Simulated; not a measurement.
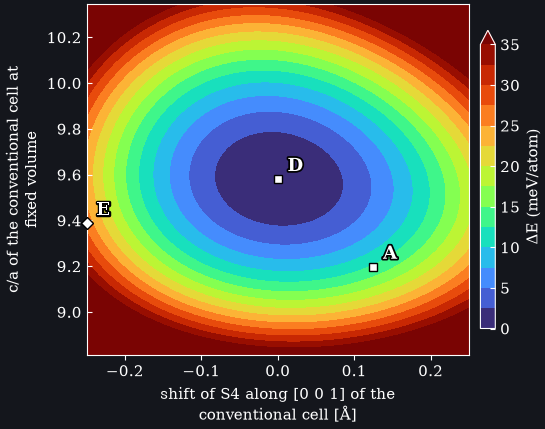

Al2ZnS4 (R3m, No. 160; 7 atoms in the cell). The energy is mapped over a free internal coordinate and the cell. The first coordinate is: shift of S4 along [0 0 1] of the conventional cell, Cartesian (0 0 −1), its symmetry partners moved as symmetry demands (measured in the relaxed cell); the second: c/a of the conventional cell at fixed volume. Nothing is relaxed (all other coordinates fixed). Grid: 9 × 9 points. Points are written as (first, second). All energies are given in meV/atom relative to the lowest grid point. The band gap closes in part of the range. Computed with an electronic-structure code, DFT PBE+D3(BJ), scalar-relativistic, plane waves, PAW. Settings: cutoff 520 eV, k-mesh 12×12×12, gaussian smearing 0.03 eV, no spin polarisation.

The picture shows filled contours, one colour for all values above the top of the scale, lettered points. Between grid points the surface is interpolated.

Rank the lettered points by energy, lowest first.

D (0.0 meV/atom), A (12.9 meV/atom), E (26.5 meV/atom).

What kind of point is each of A, D: minimum, saddle, maximum or slope?

A: on a slope; D: minimum. (In these two coordinates alone; a stationary point may lie a little off the grid point.)

The run behind this (7 atoms in its input) needed 18 min of wall time on 4 threads of Intel Xeon Platinum 8488C (Sapphire Rapids). Launch command: `dft run input.yaml --threads 4 --pin off --max-ram 8192MiB --backend cpu --events-out ev --progress --plain --runs-dir out`. The host was shared, so the time is rough. The program was a development build.
